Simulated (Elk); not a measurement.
The coordinates of a crystal:

```cif
data_structure
_symmetry_space_group_name_H-M 'P 1'
_symmetry_Int_Tables_number 1
_cell_length_a 5.9497
_cell_length_b 5.9497
_cell_length_c 5.9497
_cell_angle_alpha 90.000
_cell_angle_beta 90.000
_cell_angle_gamma 90.000
_cell_volume 210.61
loop_
_atom_site_label
_atom_site_type_symbol
_atom_site_fract_x
_atom_site_fract_y
_atom_site_fract_z
_atom_site_occupancy
Pb1 Pb 0.00000 0.00000 0.00000 1
S1 S 0.50000 0.00000 0.00000 1
Pb2 Pb 0.00000 0.50000 0.50000 1
S2 S 0.50000 0.50000 0.50000 1
Pb3 Pb 0.50000 0.00000 0.50000 1
S3 S 0.00000 0.00000 0.50000 1
Pb4 Pb 0.50000 0.50000 0.00000 1
S4 S 0.00000 0.50000 0.00000 1
```

> Describe what this structure looks like.

The structure is one of PbS. It takes space group Fm-3m (No. 225) on a face-centred cubic lattice. Prototype: rock salt (NaCl type). Cell content 4 Pb, 4 S; Z = 4. The Pb atoms are each bonded to six S in an octahedral arrangement at 2.97 Å. The neighbours of S are six Pb in an octahedral arrangement at 2.97 Å. The bonds build a three-dimensional framework.

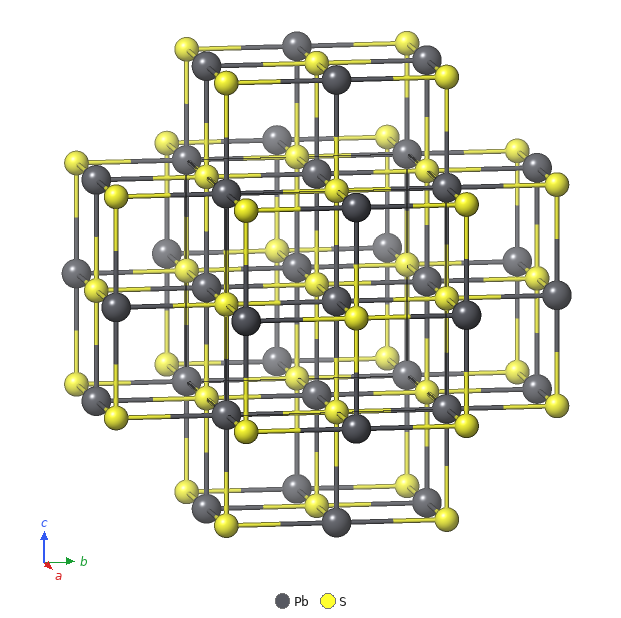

Figure: ball-and-stick view slightly off an axis. One conventional unit cell is outlined, and atoms on its boundary appear in each equivalent place. Outside the box, the atoms bonded to those within are drawn.

The model was built from a structure as deposited in the Crystallography Open Database. The cell was then strained or its atoms displaced on purpose. It was the input of a calculation with Elk.

Run time: the Elk run behind this (2 atoms in its input) took 19 s on one thread of Intel Xeon 6975P-C (Granite Rapids). Command: `OMP_NUM_THREADS=1 elk`. The host was shared with other jobs, which can slow a run.
